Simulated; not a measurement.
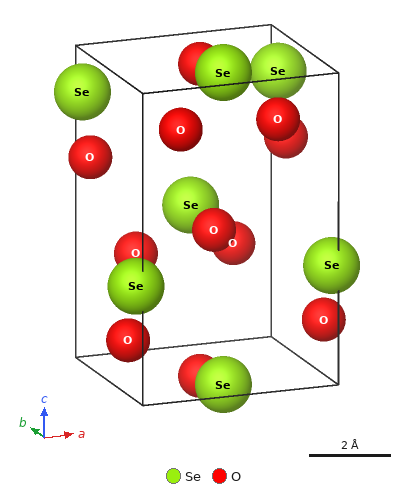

Spheres-only representation of a periodic structure, projected slightly off an axis. The conventional unit cell is drawn as a box.

Unit-cell dimensions: a = 5.224 Å, b = 4.673 Å, c = 8.088 Å, α = 90.00°, β = 90.00°, γ = 90.00°.

Q: Count the atoms and give the formula.

A: SeO₂. The cell holds 4 Se, 8 O, counting shared atoms by their share.

Q: Which of the 230 space groups is it?

A: Pmc2_1 (No. 26), with Se on 2b, Se on 2a, O on 4c, O on 2b and O on 2a.

Starting structure: a structure as deposited in the Crystallography Open Database. The geometry comes from a coarse first relaxation with DFT PBE, scalar-relativistic, plane waves, PAW.

The PBE cell relaxation behind this (12 atoms in its input) needed 4.6 min of wall time on one thread of Arm Neoverse V1, with a peak memory of 0.48 GiB. The host was shared with other jobs. The program was a development build.
